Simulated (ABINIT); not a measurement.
# Run report: YC₂, positron calculation (part 1 of 2)

- system: YC₂ (3 atoms in the cell)
- method: Kohn-Sham DFT of a periodic cell, LDA, JTH PAW LDA v2.0, no spin polarisation (ABINIT 10.8.3)

The structure derives from an entry of the Crystallography Open Database.

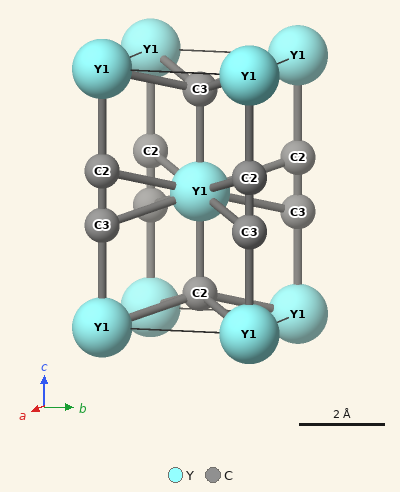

Figure 1. The input geometry (ball-and-stick view of the cell 2 times as large as that of the calculation, set on its symmetry axes, seen slightly off an axis; atoms are numbered from 1 in the order of the input). An atom can appear more than once, as a periodic image. Near neighbours in the periodic cell (some may lie outside the picture): Y has 10 C at 2.44 to 2.68 Å; C has 1 C at 1.30 Å and 5 Y at 2.44 to 2.68 Å.

Key numbers

```csv
quantity,value
outcome,converged
space group (tolerance 0.01 Å),I4/mmm (139)
electrons treated,19
free energy,−1371.6122 eV
positron lifetime (one of the program's estimates),177.5 ps
Fermi energy,8.264 eV
gap on the k-point mesh,none (metallic)
pressure,−8.82 GPa
largest force (length of the vector),0.231 eV/Å
hardware,"1 thread of Intel Xeon (Granite Rapids), 32 GiB of memory available, shared host"
wall time,9.7 s
peak memory,0.08 GiB
```

Remarks

Points of doubt noted for this run: cutoff too low for stress; PAW basis incomplete for positron; PAW spheres overlap. The cell is under a tension of 8.8 GPa at this level, so it is not at its volume of zero pressure.

Input file
```
# Datasets
ndtset 2

# Pseudopotentials
pp_dirpath "./"
pseudos "Y.LDA_PW-JTH.xml, C.LDA_PW-JTH.xml"

# Structure
acell 3*1.0
rprim
    -3.4743559664     3.4743559664     5.8470016022
     3.4743559664    -3.4743559664     5.8470016022
     3.4743559664     3.4743559664    -5.8470016022
ntypat 2
znucl 39 6
natom 3
typat 1 2 2
xred
            0.0            0.0            0.0
   0.6049000000   0.6049000000            0.0
   0.3951000000   0.3951000000            0.0

# Plane-wave basis
ecut 14.0
pawecutdg 28.0
pawovlp 30

# Exchange and correlation
ixc 7

# SCF cycle
nstep 80

# Output
iomode 3
prteig 0
prtebands 0
prtwf 0

# Dataset 1: electrons
kptopt1 1
ngkpt1 7 7 7
nshiftk1 1
shiftk1 0.0 0.0 0.0
nband1 14
occopt1 3
tsmear1 0.00183747
tolvrs1 1.0e-10
prtden1 1

# Dataset 2: positron in the electrons' density
positron2 1
ixcpositron2 3
getden2 1
kptopt2 0
nkpt2 1
kpt2 0.0 0.0 0.0
nband2 1
occopt2 2
occ2 1.0
posocc2 1.0
toldfe2 1.0e-7
nline2 10
nnsclo2 2
optforces2 0
optstress2 0
prtden2 0
```

Command:
```bash
abinit run.abi > log 2>&1
```

The program's output
```
.Version 10.8.3 of ABINIT
 DATASET    1 : space group I4/m m m (#139); Bravais tI (body-center tetrag.)
================================================================================
 Values of the parameters that define the memory need for DATASET  1.
     intxc =       0    ionmov =       0      iscf =      17    lmnmax =      18
     lnmax =       6     mgfft =      27  mpssoang =       3    mqgrid =    3001
     natom =       3  nloc_mem =       2    nspden =       1   nspinor =       1
    nsppol =       1      nsym =      16    n1xccc =       1    ntypat =       2
    occopt =       3   xclevel =       1
       mpw =         719          nfft =       19683          nkpt =          40
 PAW method is used; the additional fine FFT grid is defined by:
   mgfftf=        40    nfftf =     64000
================================================================================
================================================================================

 DATASET    2 : space group I4/m m m (#139); Bravais tI (body-center tetrag.)
================================================================================
 Values of the parameters that define the memory need for DATASET  2.
     intxc =       0    ionmov =       0      iscf =      17    lmnmax =      18
     lnmax =       6     mgfft =      27  mpssoang =       3    mqgrid =    3001
     natom =       3  nloc_mem =       2    nspden =       1   nspinor =       1
    nsppol =       1      nsym =      16    n1xccc =       1    ntypat =       2
    occopt =       2   xclevel =       1
       mpw =         365          nfft =       19683          nkpt =           1
 PAW method is used; the additional fine FFT grid is defined by:
   mgfftf=        40    nfftf =     64000
================================================================================
================================================================================

--------------------------------------------------------------------------------
------------- Echo of variables that govern the present computation ------------
--------------------------------------------------------------------------------
 -outvars: echo values of preprocessed input variables --------
            acell      1.0000000000E+00  1.0000000000E+00  1.0000000000E+00 Bohr
              amu      8.89058500E+01  1.20110000E+01
             ecut      1.40000000E+01 Hartree
           getden1          0
           getden2          1
              ixc           7
      ixcpositron1          1
      ixcpositron2          3
           jdtset        1    2
           kptopt1          1
           kptopt2          0
         kptrlatt        7    0    0      0    7    0      0    0    7
          kptrlen1     4.86409835E+01
          kptrlen2     3.00000000E+01
            natom           3
            nband1         14
            nband2          1
           ndtset           2
            ngfft          27      27      27
          ngfftdg          40      40      40
             nkpt1         40
             nkpt2          1
            nline1          4
            nline2         10
           nnsclo1          0
           nnsclo2          2
            nstep          80
             nsym          16
           ntypat           2
           occopt1          3
           occopt2          2
        optforces1          2
        optforces2          0
        optstress1          1
        optstress2          0
        pawecutdg      2.80000000E+01 Hartree
          pawovlp      3.0000000000E+01
         positron1          0
         positron2          1
           prtden1          1
           prtden2          0
        prtebands           0
           prteig           0
            prtwf           0
            rprim     -3.4743559664E+00  3.4743559664E+00  5.8470016022E+00
                       3.4743559664E+00 -3.4743559664E+00  5.8470016022E+00
                       3.4743559664E+00  3.4743559664E+00 -5.8470016022E+00
           shiftk1     0.00000000E+00  0.00000000E+00  0.00000000E+00
           shiftk2     5.00000000E-01  5.00000000E-01  5.00000000E-01
          spgroup         139
           toldfe1     0.00000000E+00 Hartree
           toldfe2     1.00000000E-07 Hartree
           tolvrs1     1.00000000E-10
           tolvrs2     0.00000000E+00
           tsmear1     1.83747000E-03 Hartree
           tsmear2     1.00000000E-02 Hartree
            typat      1  2  2
           useylm           1
           xangst      0.0000000000E+00  0.0000000000E+00  0.0000000000E+00
                      -2.5593011343E-16  2.7150332786E-16  3.7432421775E+00
                       1.8359859346E-17 -8.1879680873E-18  2.4449578183E+00
            xcart      0.0000000000E+00  0.0000000000E+00  0.0000000000E+00
                      -4.8363782175E-16  5.1306693193E-16  7.0737025383E+00
                       3.4695105875E-17 -1.5473017213E-17  4.6203006661E+00
             xred      0.0000000000E+00  0.0000000000E+00  0.0000000000E+00
                       6.0490000000E-01  6.0490000000E-01  4.2351892644E-18
                       3.9510000000E-01  3.9510000000E-01  2.7662808371E-18
            znucl       39.00000    6.00000

================================================================================

 chkinp: Checking input parameters for consistency, jdtset=   1.

 chkinp: Checking input parameters for consistency, jdtset=   2.

================================================================================
== DATASET  1 ==================================================================

--- !DatasetInfo
iteration_state: {dtset: 1, }
dimensions: {natom: 3, nkpt: 40, mband: 14, nsppol: 1, nspinor: 1, nspden: 1, mpw: 719, }
cutoff_energies: {ecut:  14.0, pawecutdg:  28.0, }
electrons: {nelect:   1.90000000E+01, charge:   0.00000000E+00, occopt:   3.00000000E+00, tsmear:   1.83747000E-03, }
meta: {optdriver: 0, ionmov: 0, optcell: 0, iscf: 17, paral_kgb: 0, }
...

 Exchange-correlation functional for the present dataset will be:
  LDA: Perdew-Wang 92 LSD fit to Ceperley-Alder data - ixc=7
  J.P.Perdew and Y.Wang, PRB 45, 13244 (1992)

 Real(R)+Recip(G) space primitive vectors, cartesian coordinates (Bohr,Bohr^-1):
 R(1)= -3.4743560  3.4743560  5.8470016  G(1)=  0.0000000  0.1439116  0.0855139
 R(2)=  3.4743560 -3.4743560  5.8470016  G(2)=  0.1439116  0.0000000  0.0855139
 R(3)=  3.4743560  3.4743560 -5.8470016  G(3)=  0.1439116  0.1439116  0.0000000
 Unit cell volume ucvol=  2.8232012E+02 bohr^3
 Angles (23,13,12)=  1.25881193E+02  1.25881193E+02  8.00834956E+01 degrees

 Coarse grid specifications (used for wave-functions):

 getcut: wavevector=  0.0000  0.0000  0.0000  ngfft=  27  27  27
         ecut(hartree)=     14.000   => boxcut(ratio)=   2.02472

 Fine grid specifications (used for densities):

 getcut: wavevector=  0.0000  0.0000  0.0000  ngfft=  40  40  40
         ecut(hartree)=     28.000   => boxcut(ratio)=   2.19960

--- Pseudopotential description ------------------------------------------------
- pspini: atom type   1  psp file is ./Y.LDA_PW-JTH.xml
 Pseudopotential format is: paw10
 basis_size (lnmax)=  6 (lmn_size= 18), orbitals=   0   0   1   1   2   2
 Spheres core radius: rc_sph= 2.22006614
 Shapefunction is BESSEL type: shapef(r,l)=aa(1,l)*jl(q(1,l)*r)+aa(2,l)*jl(q(2,l)*r)
 Radius for shape functions =  1.86063522
 Compensation charge density is not taken into account in XC energy/potential

- pspini: atom type   2  psp file is ./C.LDA_PW-JTH.xml
 Pseudopotential format is: paw10
 basis_size (lnmax)=  4 (lmn_size=  8), orbitals=   0   0   1   1
 Spheres core radius: rc_sph= 1.50736703
 Shapefunction is SIN type: shapef(r)=[sin(pi*r/rshp)/(pi*r/rshp)]**2
 Radius for shape functions =  1.30052589
 Compensation charge density is not taken into account in XC energy/potential

   4.51756310E+02                                ecore*ucvol(ha*bohr**3)
--------------------------------------------------------------------------------

================================================================================

--- !BeginCycle
iteration_state: {dtset: 1, }
solver: {iscf: 17, nstep: 80, nline: 4, wfoptalg: 10, }
tolerances: {tolvrs: 1.00E-10, }
...

     iter   Etot(hartree)      deltaE(h)  residm     nres2
 ETOT  1  -50.407673728946    -5.041E+01 2.462E-01 1.784E+01
 ETOT  2  -50.408065559728    -3.918E-04 3.578E-02 1.508E+00
 ETOT  3  -50.406141312920     1.924E-03 3.255E-03 1.897E-01
 ETOT  4  -50.405816142171     3.252E-04 1.103E-03 2.551E-03
 ETOT  5  -50.405819358307    -3.216E-06 4.032E-04 4.571E-04
 ETOT  6  -50.405819444917    -8.661E-08 5.305E-04 2.923E-05
 ETOT  7  -50.405819444183     7.334E-10 1.906E-04 2.326E-06
 ETOT  8  -50.405819445868    -1.685E-09 1.726E-04 2.239E-07
 ETOT  9  -50.405819445326     5.427E-10 7.468E-05 9.259E-09
 ETOT 10  -50.405819445333    -7.766E-12 7.306E-05 4.630E-10
 ETOT 11  -50.405819445332     1.279E-12 6.201E-05 3.040E-11

 At SCF step   11       nres2   =  3.04E-11 < tolvrs=  1.00E-10 =>converged.

 Cartesian components of stress tensor (hartree/bohr^3)
  sigma(1 1)=  2.94830101E-04  sigma(3 2)=  0.00000000E+00
  sigma(2 2)=  2.94830101E-04  sigma(3 1)=  0.00000000E+00
  sigma(3 3)=  3.10147139E-04  sigma(2 1)=  0.00000000E+00

--- !ResultsGS
iteration_state: {dtset: 1, }
comment   : Summary of ground state results
lattice_vectors:
- [ -3.4743560,   3.4743560,   5.8470016, ]
- [  3.4743560,  -3.4743560,   5.8470016, ]
- [  3.4743560,   3.4743560,  -5.8470016, ]
lattice_lengths: [   7.63739,    7.63739,    7.63739, ]
lattice_angles: [125.881, 125.881,  80.083, ] # degrees, (23, 13, 12)
lattice_volume:   2.8232012E+02
convergence: {deltae:  1.279E-12, res2:  3.040E-11, residm:  6.201E-05, diffor: null, }
etotal    :  -5.04058194E+01
entropy   :   0.00000000E+00
fermie    :   3.03701886E-01
cartesian_stress_tensor: # hartree/bohr^3
- [  2.94830101E-04,   0.00000000E+00,   0.00000000E+00, ]
- [  0.00000000E+00,   2.94830101E-04,   0.00000000E+00, ]
- [  0.00000000E+00,   0.00000000E+00,   3.10147139E-04, ]
pressure_GPa:  -8.8244E+00
xred      :
- [  0.0000E+00,   0.0000E+00,   0.0000E+00,  Y]
- [  6.0490E-01,   6.0490E-01,   4.2352E-18,  C]
- [  3.9510E-01,   3.9510E-01,   2.7663E-18,  C]
cartesian_forces: # hartree/bohr
- [ -0.00000000E+00,  -0.00000000E+00,  -0.00000000E+00, ]
- [ -1.28593316E-19,  -5.62274185E-19,  -4.49882558E-03, ]
- [  1.28593316E-19,   5.62274185E-19,   4.49882558E-03, ]
force_length_stats: {min:   0.00000000E+00, max:   4.49882558E-03, mean:   2.99921706E-03, }
...

 Integrated electronic density in atomic spheres:
 ------------------------------------------------
 Atom  Sphere_radius  Integrated_density
    1        2.22007          8.06543798
    2        1.50737          2.56789838
    3        1.50737          2.56789838

================================================================================

 ----iterations are completed or convergence reached----

 Mean square residual over all n,k,spin=   32.097E-08; max=  62.008E-06
 reduced coordinates (array xred) for    3 atoms
       0.000000000000      0.000000000000      0.000000000000
       0.604900000000      0.604900000000      0.000000000000
       0.395100000000      0.395100000000      0.000000000000
 rms dE/dt=  2.1478E-02; max dE/dt=  2.6305E-02; dE/dt below (all hartree)
    1       0.000000000000      0.000000000000      0.000000000000
    2       0.026304640396      0.026304640396     -0.026304640396
    3      -0.026304640396     -0.026304640396      0.026304640396

 cartesian coordinates (angstrom) at end:
    1      0.00000000000000     0.00000000000000     0.00000000000000
    2     -0.00000000000000     0.00000000000000     3.74324217745760
    3      0.00000000000000    -0.00000000000000     2.44495781833939
```
